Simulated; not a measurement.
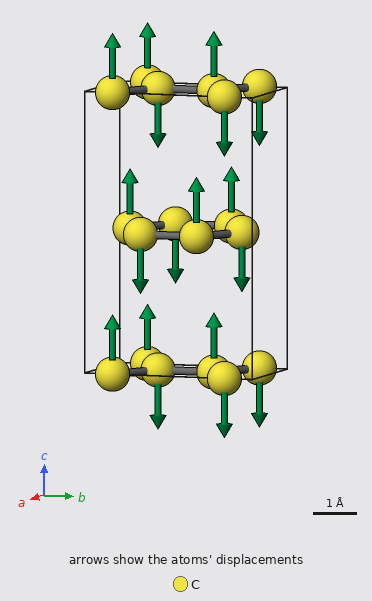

The lowest optical mode of solid C, space group Fmmm (No. 69), at the zone centre. Displacements are drawn as green arrows; their common scale and sign are arbitrary. Style: ball-and-stick. Shown: the conventional cell (4 times the calculation's cell), slightly off an axis. Lengths and directions refer to the drawn axes.

All numbers below come from DFT LDA, scalar-relativistic, plane waves, PAW. Settings: plane-wave cutoff 420 eV; k-point mesh 18 × 18 × 18; occupations gaussian; smearing width 0.02 eV; no spin polarisation.

Frequencies are those without the non-analytic (LO–TO) term.

> Is this crystal at a minimum with respect to the drawn distortion?

Yes: this softest mode has a real frequency, and so have all others here. That speaks for this wave vector alone: the rest of the zone isn't judged here. This is the B₃g mode at 886 cm⁻¹, the lowest optical level, Raman-active by symmetry. All motion is along c; atoms of one kind move against one another, with no net shift of their sublattice; the C–C bond lengths don't change to first order, so for these it is a bending, tilting or sliding motion.

Limits of the set-up: without a dispersion correction the spacing of layers or molecules that only dispersion holds together is unreliable.

The LDA phonon run behind this took 38 s (wall time) on one thread of Intel Xeon Platinum 8488C (Sapphire Rapids), with a peak memory of 0.65 GiB. Launch command: `dft run input.yaml --threads 1 --pin off --max-ram 3072MiB --backend cpu --events-out ev --progress --plain --runs-dir out`. The host was shared, and the program was a development build.
